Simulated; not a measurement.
System: TiB₂, space group P6/mmm (No. 191).

The given structure:
```
CELL_PARAMETERS angstrom
3.03273 0.00000 0.00000
-1.51637 2.62642 0.00000
0.00000 0.00000 3.22412
ATOMIC_POSITIONS crystal
Ti 0.00000 0.00000 0.00000
B 0.33333 0.66667 0.50000
B 0.66667 0.33333 0.50000
```

How it was computed, with an electronic-structure code: elastic stress-strain coefficients at zero temperature from small strains of the given cell, Voigt order xx yy zz yz xz xy, Cartesian axes of the cell vectors; plane waves with PAW datasets, Γ-centred k mesh. Level: PBE, no spin polarisation.

```csv
setting,value
wave cutoff,420 eV
k mesh,18×18×14
occupations,Fermi–Dirac
smearing width,0.15 eV
ions,relaxed
strain amplitude,0.005
```

Predict the linear compressibility under hydrostatic pressure as a function of direction in the xy, xz and yz planes.

The linear compressibility is 1.16, 1.16 and 1.69 1/TPa along x, y and z. Over all directions E runs from 424 to 625 GPa, a ratio of 1.47. E is 625 GPa along x, 625 GPa along y and 424 GPa along z, and 592 GPa along the body diagonal x + y + z. The Hill averages are K = 252 GPa and G = 258 GPa, Poisson's ratio 0.12; K/G = 0.98, below Pugh's empirical 1.75, a sign of brittle behaviour.

Stiffness matrix C (GPa), Voigt order:
```tsv
	xx	yy	zz	yz	xz	xy
xx	650.6	66.2	101.4	0.0	0.0	0.0
yy	66.2	650.6	101.4	0.0	0.0	0.0
zz	101.4	101.4	452.6	0.0	0.0	0.0
yz	0.0	0.0	0.0	257.5	0.0	0.0
xz	0.0	0.0	0.0	0.0	257.5	0.0
xy	0.0	0.0	0.0	0.0	0.0	292.2
```

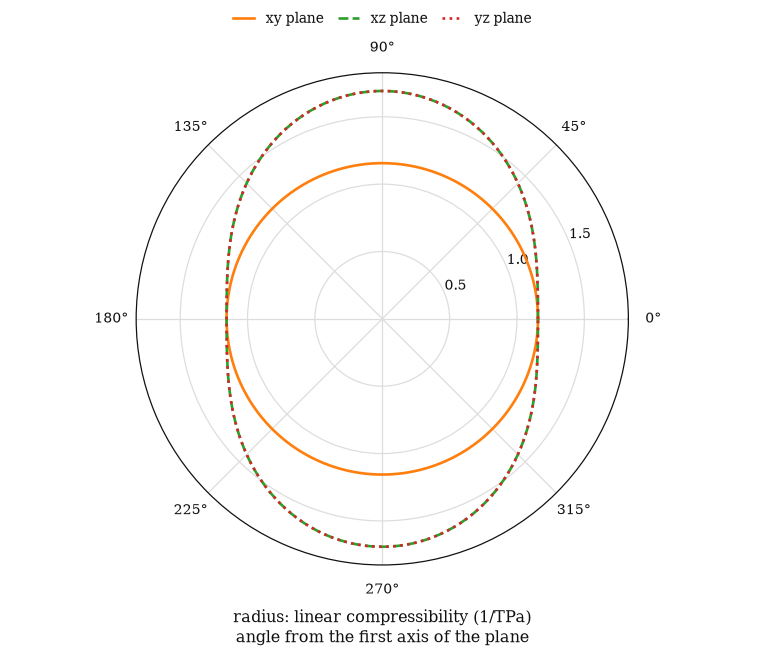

Limits of the calculation: metal sensitive to the k mesh.

Time and hardware: the PBE elastic-constant run behind this (3 atoms in its input) needed 5.6 min of wall time on one thread of Intel Xeon at 2.7 GHz, with a peak memory of 0.75 GiB. Command: `dft run input.yaml --threads 1 --pin off --max-ram 2560MiB --backend cpu --events-out ev --progress --plain --runs-dir out`. The host was shared, so the time is rough. The program was a development build.
